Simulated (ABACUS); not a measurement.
# Run report: ZrSe2, band-structure run

- system: ZrSe2 (P-3m1, 3 atoms in the cell)
- method: Kohn-Sham DFT of a periodic cell, MS2, SG15 ONCV 1.2 PBE, no spin polarisation (ABACUS 3.10.1)

The structure derives from an entry of the Crystallography Open Database. It belongs to a series of runs on one base structure; here: bands on the converged density.

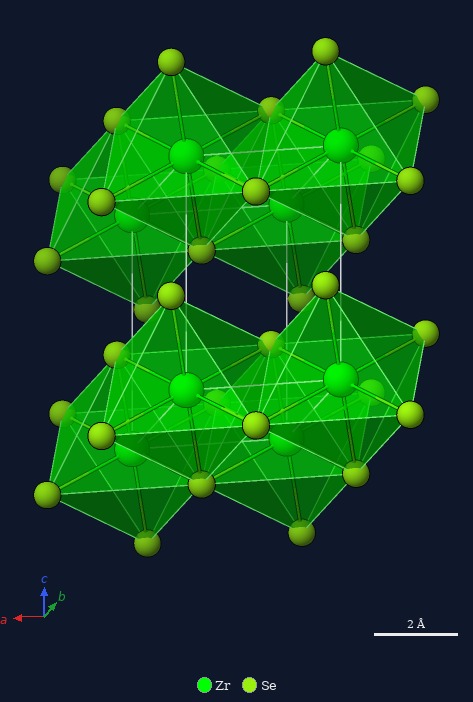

*The structure (polyhedral view of the cell of the calculation, seen at an oblique angle; polyhedra are completed across the faces of the cell).*

## Input
```
INPUT_PARAMETERS
suffix              ZrSe2
calculation         nscf
basis_type          pw
pseudo_dir          ./
symmetry            -1
dft_functional      MGGA_X_MS2+GGA_C_REGTPSS
ecutwfc             101.0
pseudo_rcut         10
nspin               1
nbands              22
ks_solver           dav
smearing_method     fd
smearing_sigma      0.00367493
scf_thr             1e-08
scf_nmax            100
mixing_type         broyden
mixing_beta         0.7
mixing_tau          1
init_chg            file
pw_diag_thr         1e-07
out_band            1
kpar                4
```

## File STRU
```
ATOMIC_SPECIES
Zr 91.2240 Zr_ONCV_PBE-1.2.upf
Se 78.9710 Se_ONCV_PBE-1.2.upf

LATTICE_CONSTANT
1.8897261246

LATTICE_VECTORS
3.7980000000 0.0000000000 0.0000000000
-1.8990000000 3.2891644836 0.0000000000
0.0000000000 0.0000000000 6.1920000000

ATOMIC_POSITIONS
Direct

Zr
0.0
1
0.0000000000 0.0000000000 0.0000000000 1 1 1

Se
0.0
2
0.6666666667 0.3333333333 0.7500000000 1 1 1
0.3333333333 0.6666666667 0.2500000000 1 1 1
```

## File KPT
```
K_POINTS
12
Line
0.00000000 0.00000000 0.00000000 10 // G
0.50000000 0.00000000 0.00000000 10 // M
0.33333333 0.33333333 0.00000000 10 // K
0.00000000 0.00000000 0.00000000 10 // G
0.00000000 0.00000000 0.50000000 10 // A
0.50000000 0.00000000 0.50000000 10 // L
0.33333333 0.33333333 0.50000000 10 // H
0.00000000 0.00000000 0.50000000 1 // A
0.50000000 0.00000000 0.50000000 10 // L
0.50000000 0.00000000 0.00000000 1 // M
0.33333333 0.33333333 0.00000000 10 // K
0.33333333 0.33333333 0.50000000 1 // H
```

Machine: 4 threads of AMD EPYC (Zen 4), 16 GiB of memory available, shared host.

Launch command:
```bash
OMP_NUM_THREADS=1 mpirun -np 4 abacus > log
```

## Output
```
ABACUS v3.10.1

               Atomic-orbital Based Ab-initio Computation at UStc

 ------------------------------------------------------------------------------------

 READING GENERAL INFORMATION
                           global_out_dir = OUT.ZrSe2/
                           global_in_card = INPUT
                               pseudo_dir = ./
                              orbital_dir =
                                    DSIZE = 4
                                    GSIZE = 1

 READING UNITCELL INFORMATION
                                    ntype = 2
                  lattice constant (Bohr) = 1.88973
              lattice constant (Angstrom) = 1

 READING ATOM TYPE 1
                               atom label = Zr
                      L=0, number of zeta = 1
                      L=1, number of zeta = 1
                      L=2, number of zeta = 1
             number of atom for this type = 1

 READING ATOM TYPE 2
                               atom label = Se
                      L=0, number of zeta = 1
                      L=1, number of zeta = 1
                      L=2, number of zeta = 1
             number of atom for this type = 2

                        TOTAL ATOM NUMBER = 3
DIRECT COORDINATES
    atom                   x                   y                   z     mag                  vx                  vy                  vz
taud_Zr1            0.0000000000        0.0000000000        0.0000000000  0.0000        0.0000000000        0.0000000000        0.0000000000
taud_Se1            0.6666666667        0.3333333333        0.7500000000  0.0000        0.0000000000        0.0000000000        0.0000000000
taud_Se2            0.3333333333        0.6666666667        0.2500000000  0.0000        0.0000000000        0.0000000000        0.0000000000

                          Volume (Bohr^3) = 521.997
                             Volume (A^3) = 77.3519

 Lattice vectors: (Cartesian coordinate: in unit of a_0)
               +3.798                  +0                  +0
               -1.899            +3.28916                  +0
                   +0                  +0              +6.192
 Reciprocal vectors: (Cartesian coordinate: in unit of 2 pi/a_0)
            +0.263296           +0.152014                  -0
                   -0           +0.304029                  -0
                   +0                  -0           +0.161499
 The esolver type has been set to : ksdft_pw

                PAO radial cut off (Bohr) = 10

 Read in pseudopotential file is Zr_ONCV_PBE-1.2.upf
                     pseudopotential type = NC
          exchange-correlation functional = PBE
                 nonlocal core correction = 0
                        valence electrons = 12
                                     lmax = 2
                           number of zeta = 0
                     number of projectors = 6
                           L of projector = 0
                           L of projector = 0
                           L of projector = 1
                           L of projector = 1
                           L of projector = 2
                           L of projector = 2
 XC functional updated to : MGGA_X_MS2+GGA_C_REGTPSS
          exchange-correlation functional = MGGA_X_MS2+GGA_C_REGTPSS
                PAO radial cut off (Bohr) = 10

 Read in pseudopotential file is Se_ONCV_PBE-1.2.upf
                     pseudopotential type = NC
          exchange-correlation functional = PBE
                 nonlocal core correction = 0
                        valence electrons = 6
                                     lmax = 2
                           number of zeta = 0
                     number of projectors = 6
                           L of projector = 0
                           L of projector = 0
                           L of projector = 1
                           L of projector = 1
                           L of projector = 2
                           L of projector = 2
 XC functional updated to : MGGA_X_MS2+GGA_C_REGTPSS
          exchange-correlation functional = MGGA_X_MS2+GGA_C_REGTPSS
     initial pseudo atomic orbital number = 0

 SETUP THE ELECTRONS NUMBER
            electron number of element Zr = 12
      total electron number of element Zr = 12
            electron number of element Se = 6
      total electron number of element Se = 12
            AUTOSET number of electrons:  = 24
                           occupied bands = 12
                                   NBANDS = 22
                                   NLOCAL = 27

%%%%%%%%%%%%%%%%%%%%%%%%%%%%%%%%%%%%%%%%%%%%%%%%%%%%%%%%%%%%%%%%%%%%%%%%%%%%%%%%%%%%%%%%%%%%%%%%%%%%%%%%%%
 Warning: the number of valence electrons in pseudopotential > 4 for Zr: [Kr] 4d2 5s2
 Pseudopotentials with additional electrons can yield (more) accurate outcomes, but may be less efficient.
 If you're confident that your chosen pseudopotential is appropriate, you can safely ignore this warning.
%%%%%%%%%%%%%%%%%%%%%%%%%%%%%%%%%%%%%%%%%%%%%%%%%%%%%%%%%%%%%%%%%%%%%%%%%%%%%%%%%%%%%%%%%%%%%%%%%%%%%%%%%%

 SETUP THE PLANE WAVE BASIS
 energy cutoff for charge/potential (unit:Ry) = 404
            fft grid for charge/potential = [ 45, 45, 75 ]
                        fft grid division = [ 1, 1, 1 ]
        big fft grid for charge/potential = [ 45, 45, 75 ]
                                     nbxx = 151875
                                     nrxx = 151875

 SETUP PLANE WAVES FOR CHARGE/POTENTIAL
                    number of plane waves = 71535
                         number of sticks = 1417

 PARALLEL PW FOR CHARGE/POTENTIAL
     PROC   COLUMNS(POT)             PW
        1           1417          71535
 --------------- sum -------------------
        1           1417          71535
                            number of |g| = 3191
                                  max |g| = 36.5441
                                  min |g| = 0

----------- Double Check Mixing Parameters Begin ------------
mixing_type: broyden
mixing_beta: 0.7
mixing_gg0: 1
mixing_gg0_min: 0.1
mixing_ndim: 8
----------- Double Check Mixing Parameters End ------------

 SETUP K-POINTS
                                    nspin = 1
                                   nkstot = 93
K-POINTS DIRECT COORDINATES
 KPOINTS    DIRECT_X    DIRECT_Y    DIRECT_Z  WEIGHT
       1  0.00000000  0.00000000  0.00000000  1.0000
       2  0.05000000  0.00000000  0.00000000  1.0000
       3  0.10000000  0.00000000  0.00000000  1.0000
       4  0.15000000  0.00000000  0.00000000  1.0000
       5  0.20000000  0.00000000  0.00000000  1.0000
       6  0.25000000  0.00000000  0.00000000  1.0000
       7  0.30000000  0.00000000  0.00000000  1.0000
       8  0.35000000  0.00000000  0.00000000  1.0000
       9  0.40000000  0.00000000  0.00000000  1.0000
      10  0.45000000  0.00000000  0.00000000  1.0000
      11  0.50000000  0.00000000  0.00000000  1.0000
      12  0.48333333  0.03333333  0.00000000  1.0000
      13  0.46666667  0.06666667  0.00000000  1.0000
      14  0.45000000  0.10000000  0.00000000  1.0000
      15  0.43333333  0.13333333  0.00000000  1.0000
      16  0.41666666  0.16666666  0.00000000  1.0000
      17  0.40000000  0.20000000  0.00000000  1.0000
      18  0.38333333  0.23333333  0.00000000  1.0000
      19  0.36666666  0.26666666  0.00000000  1.0000
      20  0.35000000  0.30000000  0.00000000  1.0000
      21  0.33333333  0.33333333  0.00000000  1.0000
      22  0.30000000  0.30000000  0.00000000  1.0000
      23  0.26666666  0.26666666  0.00000000  1.0000
      24  0.23333333  0.23333333  0.00000000  1.0000
      25  0.20000000  0.20000000  0.00000000  1.0000
      26  0.16666666  0.16666666  0.00000000  1.0000
      27  0.13333333  0.13333333  0.00000000  1.0000
      28  0.10000000  0.10000000  0.00000000  1.0000
      29  0.06666667  0.06666667  0.00000000  1.0000
      30  0.03333333  0.03333333  0.00000000  1.0000
[... 63 further k points ...]

           k-point number in this process = 24
       minimum distributed K point number = 23

[... K-POINTS CARTESIAN COORDINATES: 24 rows ...]

[... K-POINTS DIRECT COORDINATES: 24 rows ...]

 SETUP PLANE WAVES FOR WAVE FUNCTIONS
     energy cutoff for wavefunc (unit:Ry) = 101
              fft grid for wave functions = [ 45, 45, 75 ]
                    number of plane waves = 10551
                         number of sticks = 397

 PARALLEL PW FOR WAVE FUNCTIONS
     PROC   COLUMNS(POT)             PW
        1            397          10551
 --------------- sum -------------------
        1            397          10551

 SETUP NONLOCAL PSEUDOPOTENTIALS IN PLANE WAVE BASIS
 Zr non-local projectors:
 projector 1 L=0
 projector 2 L=0
 projector 3 L=1
 projector 4 L=1
 projector 5 L=2
 projector 6 L=2
 Se non-local projectors:
 projector 1 L=0
 projector 2 L=0
 projector 3 L=1
 projector 4 L=1
 projector 5 L=2
 projector 6 L=2
      TOTAL NUMBER OF NONLOCAL PROJECTORS = 54

 Init Non-Local PseudoPotential table :
 Init Non-Local-Pseudopotential done.

                                     npwx = 8981

 -------------------------------------------
 NONSELF-CONSISTENT
 -------------------------------------------
                                 init_chg = file
 try to read charge from file
 Read in the charge density: OUT.ZrSe2//ZrSe2-CHARGE-DENSITY.restart
 try to read kinetic energy density from file
 Read in the kinetic energy density: OUT.ZrSe2//ZrSe2-TAU-DENSITY.restart

 PW ALGORITHM --------------- ION=   1  ELEC=   1--------------------------------

 k(1/93) Iter steps (avg)=22 threshold=1e-07

 k(2/93) Iter steps (avg)=19 threshold=1e-07
 k(3/93) Iter steps (avg)=21 threshold=1e-07
 k(4/93) Iter steps (avg)=20 threshold=1e-07
 k(5/93) Iter steps (avg)=19 threshold=1e-07
 k(6/93) Iter steps (avg)=20 threshold=1e-07
 k(7/93) Iter steps (avg)=18 threshold=1e-07
 k(8/93) Iter steps (avg)=19 threshold=1e-07
 k(9/93) Iter steps (avg)=18 threshold=1e-07
 k(10/93) Iter steps (avg)=18 threshold=1e-07
 k(11/93) Iter steps (avg)=19 threshold=1e-07
 k(12/93) Iter steps (avg)=17 threshold=1e-07
 k(13/93) Iter steps (avg)=19 threshold=1e-07
 k(14/93) Iter steps (avg)=18 threshold=1e-07
 k(15/93) Iter steps (avg)=18 threshold=1e-07
 k(16/93) Iter steps (avg)=18 threshold=1e-07
 k(17/93) Iter steps (avg)=19 threshold=1e-07
 k(18/93) Iter steps (avg)=20 threshold=1e-07
 k(19/93) Iter steps (avg)=19 threshold=1e-07
 k(20/93) Iter steps (avg)=20 threshold=1e-07
 k(21/93) Iter steps (avg)=20 threshold=1e-07
 k(22/93) Iter steps (avg)=20 threshold=1e-07
 k(23/93) Iter steps (avg)=18 threshold=1e-07
 k(24/93) Iter steps (avg)=17 threshold=1e-07
[... levels at 24 k points of this process ...]

 Density error is 0.00000000000
                          Error Threshold = 1.00000000000e-07
----------------------------------------------------------
     Energy           Rydberg                 eV
----------------------------------------------------------
 E_KohnSham     -131.0687834157      -1783.2822843814
 E_KS(sigma->0) -131.0687821995      -1783.2822678348
 E_Harris       -131.0687834157      -1783.2822843814
 E_band         -10.6527798991       -144.9385061679
 E_one_elec     -52.0623893407       -708.3451465281
 E_Hartree      32.1226717372        437.0513706091
 E_xc           -18.0891169834       -246.1150627631
 E_Ewald        -93.0399463964       -1265.8734126061
 E_entropy(-TS) -0.0000024323        -0.0000330932
 E_descf        0.0000000000         0.0000000000
 E_exx          0.0000000000         0.0000000000
 E_Fermi        0.7117045302         9.6832369027
----------------------------------------------------------

 charge density convergence is achieved
 final etot is -1783.2822844 eV
 EFERMI = 9.6832369027 eV

 STATE ENERGY(eV) AND OCCUPATIONS    NSPIN == 1
 1/24 kpoint (Cartesian) = 0.0000 0.0000 0.0000 (8977 pws)
       1       -43.6173      0.0215054
       2       -19.9477      0.0215054
       3       -19.8218      0.0215054
       4       -19.8218      0.0215054
       5       -5.37441      0.0215054
       6       -3.99997      0.0215054
       7        4.25174      0.0215054
       8        6.33979      0.0215054
       9        6.33979      0.0215054
      10        9.11915      0.0215051
      11        9.11915      0.0215051
      12        9.26475      0.0215004
      13        10.8787    8.89765e-13
      14        10.8787    8.89764e-13
      15        11.4697    6.53592e-18
      16        14.5044    2.86310e-44
      17        14.5044    2.86309e-44
      18        15.1224    1.22655e-49
      19        15.4651    1.29413e-52
      20        19.1008    3.41221e-84
      21        19.1008    3.41221e-84
      22        21.3881        0.00000

 2/24 kpoint (Cartesian) = 0.013165 0.0076007 0.0000 (8981 pws)
       1       -43.6170      0.0215054
       2       -19.9464      0.0215054
       3       -19.8267      0.0215054
       4       -19.8228      0.0215054
       5       -5.34929      0.0215054
       6       -4.00299      0.0215054
       7        4.28822      0.0215054
       8        6.29625      0.0215054
       9        6.35338      0.0215054
      10        8.88983      0.0215054
      11        9.02128      0.0215053
      12        9.27104      0.0214997
      13        10.9262    3.43693e-13
      14        10.9825    1.11422e-13
      15        11.5032    3.34671e-18
      16        14.3052    1.53740e-42
      17        14.4897    3.83859e-44
      18        15.4422    2.04689e-52
      19        15.6184    6.02853e-54
      20        19.0320    1.34991e-83
      21        19.2204    3.12005e-85
      22        21.3914        0.00000

 3/24 kpoint (Cartesian) = 0.026330 0.015201 0.0000 (8952 pws)
       1       -43.6162      0.0215054
       2       -19.9425      0.0215054
       3       -19.8411      0.0215054
       4       -19.8257      0.0215054
       5       -5.27557      0.0215054
       6       -4.01173      0.0215054
       7        4.39602      0.0215054
       8        6.18297      0.0215054
       9        6.39188      0.0215054
      10        8.34376      0.0215054
      11        8.78833      0.0215054
      12        9.25873      0.0215010
      13        10.9546    1.94870e-13
      14        11.2291    8.03618e-16
      15        11.6200    3.23567e-19
      16        14.0892    1.15642e-40
      17        14.4632    6.52213e-44
      18        15.9153    1.59106e-56
      19        16.1420    1.70893e-58
      20        18.8810    2.76452e-82
      21        19.5628    3.31015e-88
      22        21.3543        0.00000

 4/24 kpoint (Cartesian) = 0.039494 0.022802 0.0000 (8958 pws)
       1       -43.6149      0.0215054
       2       -19.9366      0.0215054
       3       -19.8632      0.0215054
       4       -19.8303      0.0215054
       5       -5.15833      0.0215054
       6       -4.02522      0.0215054
       7        4.56982      0.0215054
       8        6.03811      0.0215054
       9        6.44846      0.0215054
      10        7.67028      0.0215054
      11        8.51182      0.0215054
      12        9.16311      0.0215047
      13        10.8953    6.38100e-13
      14        11.5162    2.57978e-18
      15        11.8019    8.50718e-21
      16        14.0409    3.03467e-40
      17        14.4643    6.37413e-44
      18        16.4042    9.01855e-61
      19        16.8496    1.22020e-64
      20        18.7707    2.51200e-81
      21        20.0862        0.00000
      22        20.6481        0.00000

 5/24 kpoint (Cartesian) = 0.052659 0.030403 0.0000 (8946 pws)
       1       -43.6132      0.0215054
       2       -19.9293      0.0215054
       3       -19.8905      0.0215054
       4       -19.8360      0.0215054
       5       -5.00620      0.0215054
       6       -4.04167      0.0215054
       7        4.79863      0.0215054
       8        5.89735      0.0215054
       9        6.51205      0.0215054
      10        6.97856      0.0215054
      11        8.24679      0.0215054
      12        8.94336      0.0215054
      13        10.7868    5.58565e-12
      14        11.7797    1.32728e-20
      15        12.0129    1.25203e-22
      16        14.1801    1.87752e-41
      17        14.5285    1.76615e-44
      18        16.8336    1.67909e-64
      19        17.4990    2.79042e-70
      20        18.8526    4.87774e-82
      21        19.6727    3.67488e-89
      22        20.7077        0.00000

 6/24 kpoint (Cartesian) = 0.065824 0.038004 0.0000 (8978 pws)
       1       -43.6113      0.0215054
       2       -19.9275      0.0215054
       3       -19.9145      0.0215054
       4       -19.8423      0.0215054
       5       -4.83185      0.0215054
       6       -4.05829      0.0215054
       7        5.05705      0.0215054
       8        5.77585      0.0215054
       9        6.35175      0.0215054
      10        6.56852      0.0215054
      11        8.02294      0.0215054
      12        8.61104      0.0215054
      13        10.6657    6.29357e-11
      14        11.9943    1.81556e-22
      15        12.2380    1.38639e-24
      16        14.4522    8.12901e-44
      17        14.6651    1.15075e-45
      18        16.9974    6.34785e-66
      19        17.9699    2.26785e-74
      20        18.7286    5.82371e-81
      21        19.3073    5.47731e-86
      22        20.8553        0.00000

[... levels at 18 further k points ...]

 --------------------------------------------
 !FINAL_ETOT_IS -1783.282284381394 eV
 --------------------------------------------

 Output bands in file: OUT.ZrSe2/BANDS_1.dat
```

## Standard output
```
ABACUS v3.10.1

               Atomic-orbital Based Ab-initio Computation at UStc

 dft_functional readin is: MGGA_X_MS2+GGA_C_REGTPSS
 dft_functional in pseudopot file is: PBE
 Please make sure this is what you need
 dft_functional readin is: MGGA_X_MS2+GGA_C_REGTPSS
 dft_functional in pseudopot file is: PBE
 Please make sure this is what you need

%%%%%%%%%%%%%%%%%%%%%%%%%%%%%%%%%%%%%%%%%%%%%%%%%%%%%%%%%%%%%%%%%%%%%%%%%%%%%%%%%%%%%%%%%%%%%%%%%%%%%%%%%
 Warning: the number of valence electrons in pseudopotential > 4 for Zr: [Kr] 4d2 5s2
 Pseudopotentials with additional electrons can yield (more) accurate outcomes, but may be less efficient.
 If you're confident that your chosen pseudopotential is appropriate, you can safely ignore this warning.
%%%%%%%%%%%%%%%%%%%%%%%%%%%%%%%%%%%%%%%%%%%%%%%%%%%%%%%%%%%%%%%%%%%%%%%%%%%%%%%%%%%%%%%%%%%%%%%%%%%%%%%%%

 UNIFORM GRID DIM        : 45 * 45 * 75
 UNIFORM GRID DIM(BIG)   : 45 * 45 * 75
func,idMGGA_X_MS2 223
func,idGGA_C_REGTPSS 83
 ---------------------------------------------------------
 ---------------------------------------------------------
 SPIN    KPOINTS         PROCESSORS  THREADS
 1       93              4           4
 ---------------------------------------------------------
 Use plane wave basis
 ---------------------------------------------------------
 ELEMENT NATOM       XC
 Zr      1
 Se      2
 ---------------------------------------------------------
 Initial plane wave basis and FFT box
 ---------------------------------------------------------
 -------------------------------------------
 NONSELF-CONSISTENT :
 -------------------------------------------
 START CHARGE      : file
 ITER       ETOT/eV          EDIFF/eV         DRHO         DKIN     TIME/s
 DA1     -1.78328228e+03   0.00000000e+00   0.0000e+00   0.0000e+00  61.52
```

## Results in brief

| quantity | value |
| --- | --- |
| outcome | converged |
| space group (tolerance 0.01 Å) | P-3m1 (164) |
| electrons treated | 24 |
| Fermi energy of the self-consistent step | 9.679 eV |
| gap on the band path | 0.81 eV |
| wall time | 62 s (CPU time 4.2 min) |
| peak memory | 0.84 GiB |
